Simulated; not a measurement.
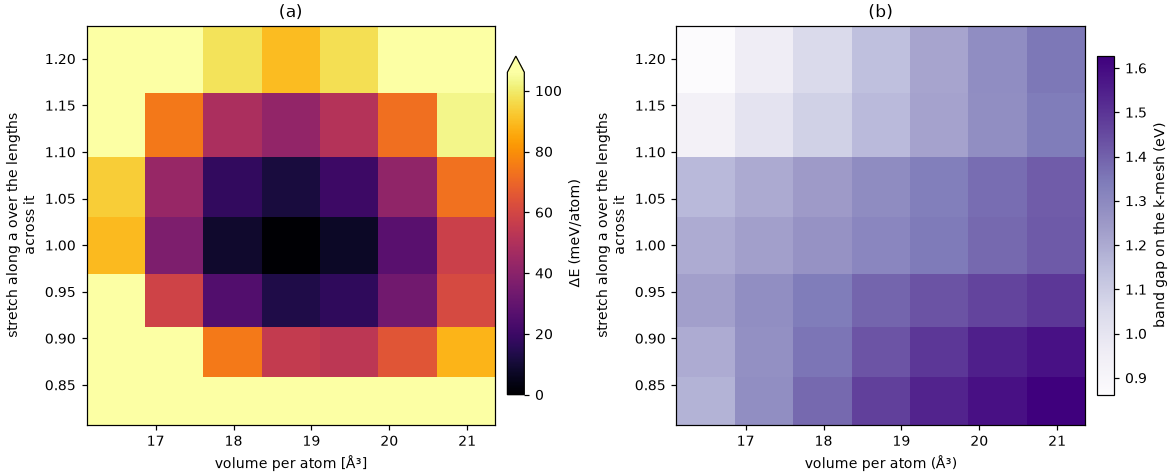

SnO (Pmn2_1, No. 31; 4 atoms in the cell). The energy is mapped over volume and the cell's shape. First axis: volume per atom. Second axis: stretch along a over the lengths across it, relative to the relaxed cell. Nothing is relaxed (fractional coordinates fixed). The scan uses a 7 × 7 grid. Points are written as (first, second). All energies are given in meV/atom relative to the lowest grid point. Method: DFT PBE+D3(BJ), scalar-relativistic, plane waves, PAW. Settings: cutoff 520 eV, k-mesh 10×6×8 in the order of the run's cell vectors, gaussian smearing 0.05 eV, no spin polarisation.

Panel (a) is the energy; panel (b) is the computed band gap on the k-mesh, in eV.

In the figure: one coloured cell a grid point, one colour for all values above the top of the scale.

### How does the band gap on the k-mesh vary over the map, and what is it at the lowest grid point?

It runs from 0.86 eV at (16.49 Å³, 1.200) to 1.63 eV at (20.98 Å³, 0.834). At the lowest grid point, (18.74 Å³, 1.000), it is 1.31 eV.

Cost: the run behind this (4 atoms in its input) needed 9.1 min on one thread of Intel Xeon 6975P-C (Granite Rapids). Launch command: `dft run input.yaml --threads 1 --pin off --max-ram 2048MiB --backend cpu --events-out ev --progress --plain --runs-dir out`. The host was shared with other jobs. The program was a development build.
